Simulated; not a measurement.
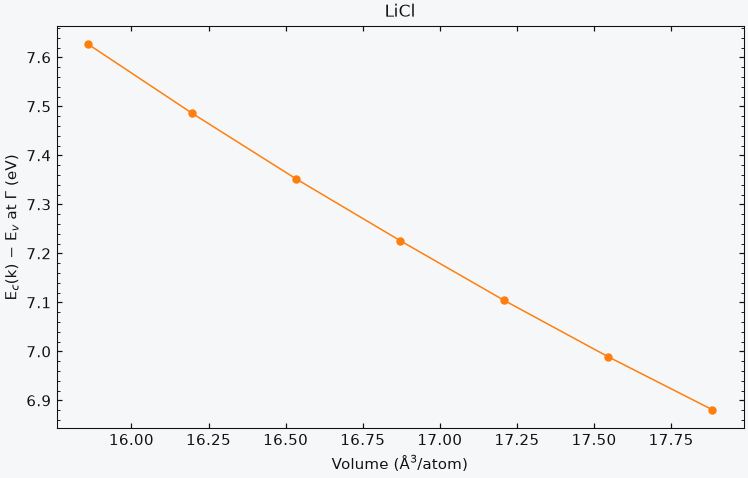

Lowest conduction level at Γ, counted from the valence-band top at Γ.

System: rocksalt LiCl, space group Fm-3m (No. 225), 2 atoms in the primitive cell. The cell is scaled uniformly. Computed with an electronic-structure code: r2SCAN, all-electron LAPW, no spin polarisation, no spin-orbit coupling, 9×9×9 k mesh, Fermi-Dirac smearing of 0.05 eV.

Q: How does this level move from 15.86 Å³/atom to 17.88 Å³/atom?

A: Γ falls by 0.75 eV.

Q: What is the deformation potential dE/d ln V?

A: A straight line against ln V has a slope of −6.2 eV at Γ.

The values:
| volume | Γ (eV) | pressure (GPa) |
| --- | --- | --- |
| 15.86 Å³/atom | 7.63 | 2.0 |
| 16.20 Å³/atom | 7.49 | 1.1 |
| 16.53 Å³/atom | 7.35 | 0.4 |
| 16.87 Å³/atom | 7.23 | −0.4 |
| 17.21 Å³/atom | 7.10 | −1.0 |
| 17.55 Å³/atom | 6.99 | −1.5 |
| 17.88 Å³/atom | 6.88 | −2.1 |

LDA, GGA and most meta-GGA functionals understate gaps. A mesh with an odd division misses points of the zone boundary, where a smaller gap can lie.

Run times: 7 timed runs behind this (r2SCAN single point; inputs of 2 atoms) took 2.5 to 2.6 s of wall time each (median 2.5 s), on one thread of Intel Xeon Platinum 8488C (Sapphire Rapids). The hosts were shared with other jobs. The program was a development build.
